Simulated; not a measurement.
System: ZrOs.

Input file:

```
crystal:
  lattice:
    - [3.263, 0.0, 0.0]
    - [0.0, 3.263, 0.0]
    - [0.0, 0.0, 3.19774]
  atoms:
    - { symbol: Zr, position: [0.5, 0.5, 0.5] }
    - { symbol: Os, position: [0.0, 0.0, 0.0] }
kpoints:
  mp_grid: { grid: [13, 13, 13] }
scf:
  occupations: { method: fermi_dirac, width: 0.03 }
hamiltonian:
  xc: lda
  pseudopotentials: { kind: paw }
output:
  forces: true
  stress: true
  eigenvalues: true
  efg: { contact_densities: true }
  write_density: true
  write_potential: true
  elf: true
  volumetric_format: npy
```

Launched as:

```sh
dft run input.yaml --threads 1 --pin off --max-ram 3072MiB --backend cpu --events-out ev --progress --plain --runs-dir out
```

Below, planes, directions and counts refer to the conventional cell (a = 3.26 Å, b = 3.26 Å, c = 3.20 Å, α = 90.00°, β = 90.00°, γ = 90.00°).

Space group P4/mmm; changed on purpose from its base cell (zz strain of -2 %, PAW files); computed pressure about −3 GPa in this cell; computed without spin polarisation.

Level of theory: DFT, LDA, PAW with the program's default frozen-core files, scalar-relativistic.

**What will maps of the valence pseudo-density and electron localisation function show?**

Zr–Os (2.81 Å): ρ is about 0.34 e/Å³ halfway; the ELF is about 0.30 at the midpoint: no localised pair shows between them.
Zr–Zr (3.26 Å): the density is about 0.16 e/Å³ at the midpoint; the ELF is about 0.20 at the midpoint (no shared electron pair shows on this line).
Os–Os (3.26 Å): ρ at the midpoint is about 0.26 e/Å³; the ELF is about 0.45 at the midpoint.

**Does the calculation make it a metal, or give it a gap?**

It has no gap at the Fermi level in this calculation.

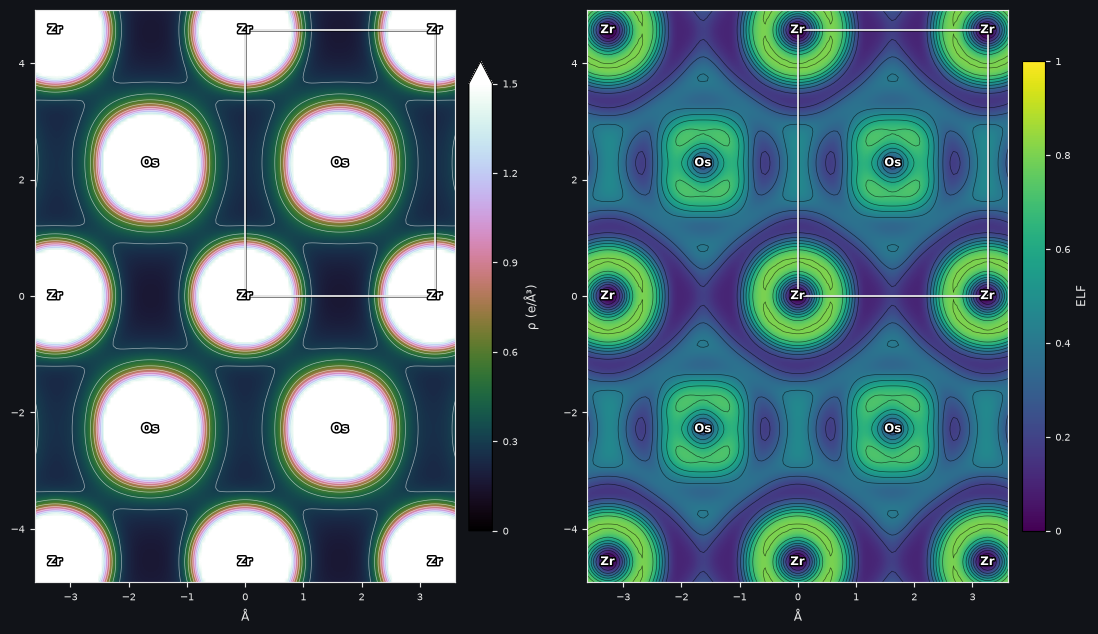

Computed valence pseudo-density and electron localisation function on the (011̄) plane of the conventional cell, in this order. 

Time and hardware: the run behind this (2 atoms in its input) took 9.8 s on one thread of Arm Neoverse V1, with a peak memory of 0.46 GiB. The host was shared with other jobs. The program was a development build.
